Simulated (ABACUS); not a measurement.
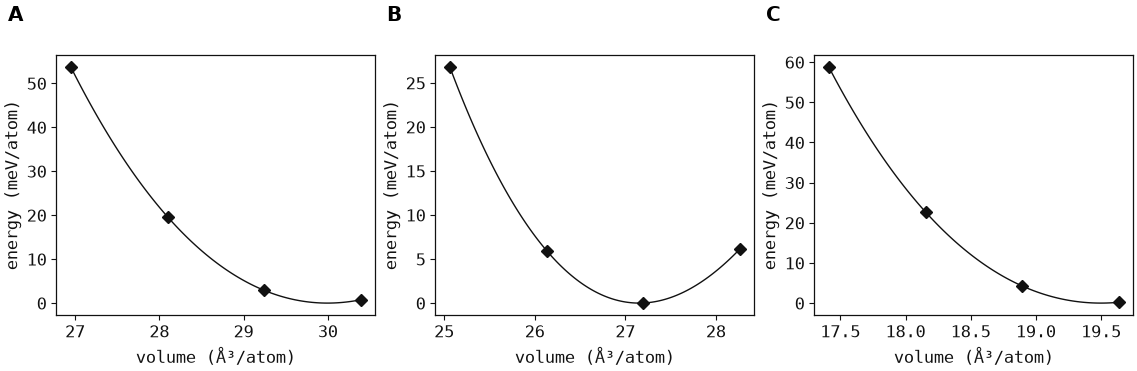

Each panel shows the energy against volume for one of these solids: Ge, I4_1/amd (No. 141); PbS, Cmcm (No. 63); PbSe, Fm-3m (No. 225).

How it was computed, with ABACUS 3.10.1: DFT in plane waves or numerical atomic orbitals with pseudopotentials, spinors without magnetism; energies at scaled volumes of the given cell, shape and fractions fixed, counted from the fit's minimum, third-order Birch-Murnaghan fit. Level: PBE, spin-orbit coupling, no spin polarisation.

**Which panel belongs to which solid?**

A is PbSe (energy from 0.76 meV/atom to 53.67 meV/atom, V0 30 Å³/atom, B0 47.6 GPa); B is PbS (energy from 0.01 meV/atom to 26.78 meV/atom, V0 27.15 Å³/atom, B0 46.4 GPa); C is Ge (energy from 0.21 meV/atom to 58.74 meV/atom, V0 19.5 Å³/atom, B0 69.2 GPa).

For Ge, limits of the calculation: home made orbitals; the atomic fractions, and in a volume scan the shape, are frozen while scaling, which makes layered, chain and framework solids too stiff.

For PbS, limits of the calculation: home made orbitals; the atomic fractions, and in a volume scan the shape, are frozen while scaling, which makes layered, chain and framework solids too stiff.

For PbSe, limits of the calculation: home made orbitals.

Run times: 14 of the runs behind this (PBE equation of state with spin-orbit coupling; inputs of 2 to 4 atoms) took 21 s to 2 min of wall time each (median 31 s), on 4 MPI ranks of Intel Xeon Platinum 8488C (Sapphire Rapids). Launch command of the longest: `OMP_NUM_THREADS=1 mpirun -np 4 abacus > log`. The hosts were shared with other jobs, which can slow a run.
